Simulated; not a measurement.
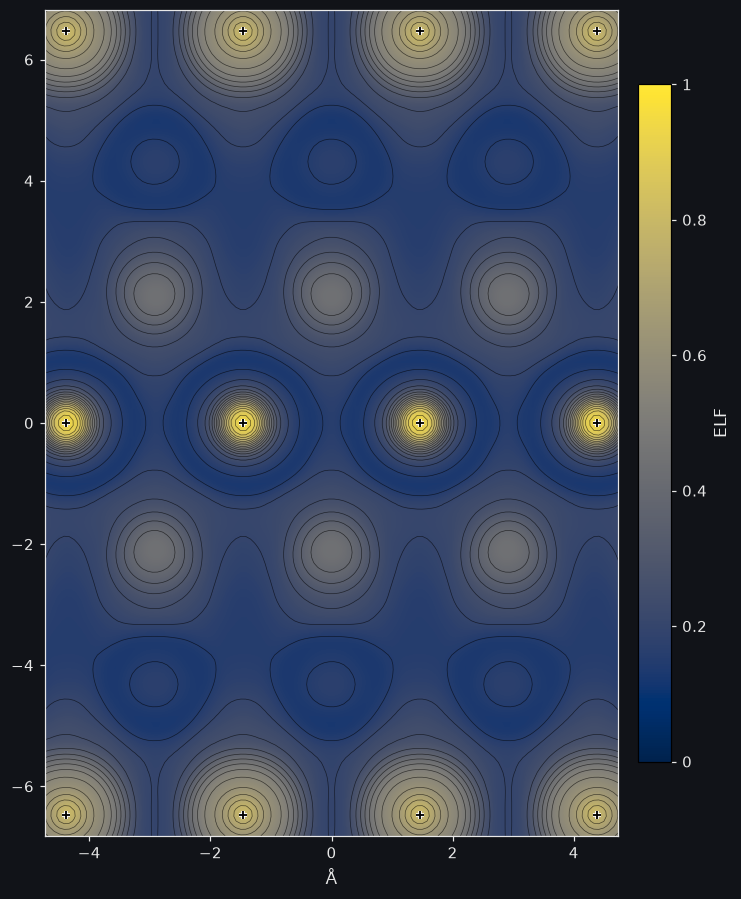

The ELF on a plane through atoms (crosses mark nuclei in the plane).

Level of theory: Kohn-Sham DFT of a periodic cell, HSE06, built-in PAW.

Candidates:
A. Pt, a = 2.72 Å, b = 2.72 Å, c = 4.73 Å, α = 90.00°, β = 90.00°, γ = 120.00°. Space group P6₃/mmc; a cell that goes back to a database of computed crystals (as listed there, or changed since), not necessarily the ambient phase.
B. Sb, a = 3.12 Å, b = 4.35 Å, c = 4.41 Å, α = 90.00°, β = 90.51°, γ = 90.00°. Space group P2₁/m; a cell that goes back to a database of computed crystals (as listed there, or changed since), not necessarily the ambient phase.
C. CuAu, a = 2.92 Å, b = 2.92 Å, c = 12.94 Å, α = 90.00°, β = 90.00°, γ = 120.00°. Space group R-3m; a cell that goes back to a database of computed crystals (as listed there, or changed since), not necessarily the ambient phase; computed pressure about −6 GPa in this cell.

Which candidate gave the map?

Answer. Candidate C: CuAu on the (100) plane of the conventional cell, which holds Au and Cu. Cu–Cu (2.92 Å): the ELF is about 0.15 at the midpoint: no shared electron pair shows on this line. Au–Au (2.92 Å): the ELF is about 0.20 at the midpoint; no localised pair shows between them.

Time and hardware: 3 timed runs behind this (HSE06 single point; inputs of 2 atoms) needed 20 to 29 s of wall time each, on one NVIDIA H100 GPU, with 2 threads of AMD EPYC 7R13 (Zen 3). The hosts were shared, so the times are rough. The program was a development build.
